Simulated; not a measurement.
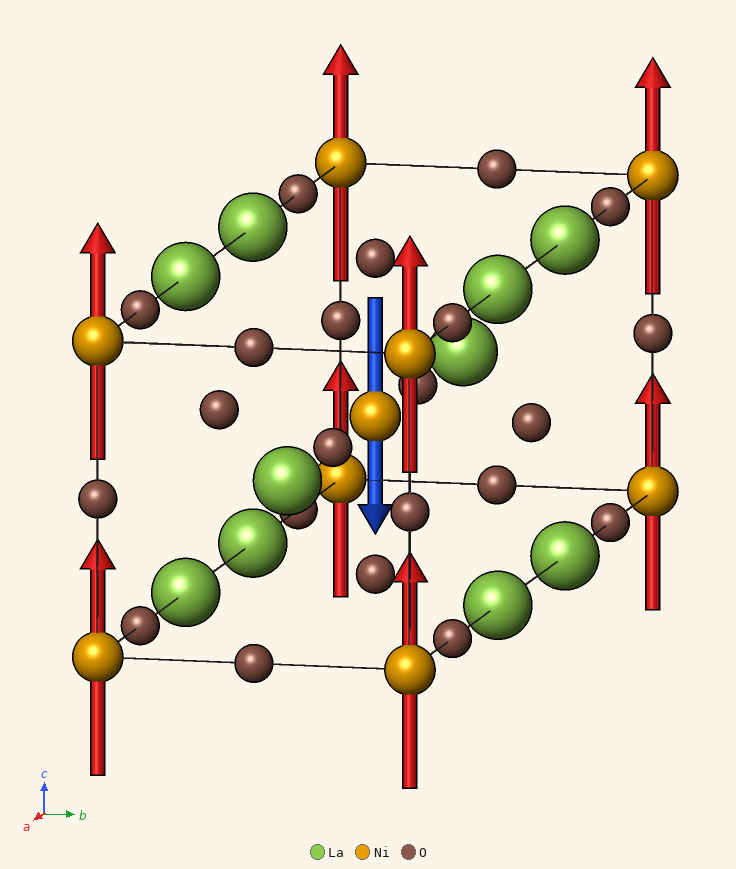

Spheres-only representation of a periodic structure, projected slightly off an axis. The parallelepiped is the simulation cell. Arrows are the site magnetic moments above 0.25 μB (those induced on non-metal atoms are left out); longer means larger, and red and blue are up and down (without spin-orbit coupling the axis itself is arbitrary).

This is the lowest state found for La2NiO4. All computed values are from DFT, PAW plane waves, PBE+U. Settings: a kinetic-energy cutoff of 420 eV, k-points on a 2×5×5 grid, Fermi-Dirac smearing of 0.1 eV, U_eff = 3.80 eV on Ni d, collinear spins.

> Characterise the magnetic order.

Antiferromagnetic (within this cell). Site moments: 1 Ni +1.6 μB and 1 Ni −1.6 μB. The net spin moment of the whole cell is 0.0 μB.

What is drawn is a structure as deposited in the Crystallography Open Database, scaled to 104.5 % of the listed volume; it hasn't been relaxed. The program was used for an electronic-structure calculation on it.

At this level of theory the cell isn't at rest (stretched, at -6 GPa and force components up to 0.6 eV/Å), so its distances can differ from those at equilibrium, the more so the softer the solid, and its magnetic state may change on relaxation.

Time and hardware: the run behind this (14 atoms in its input) took 50 s (wall time) on 2 threads (processor not recorded). The program was a development build.
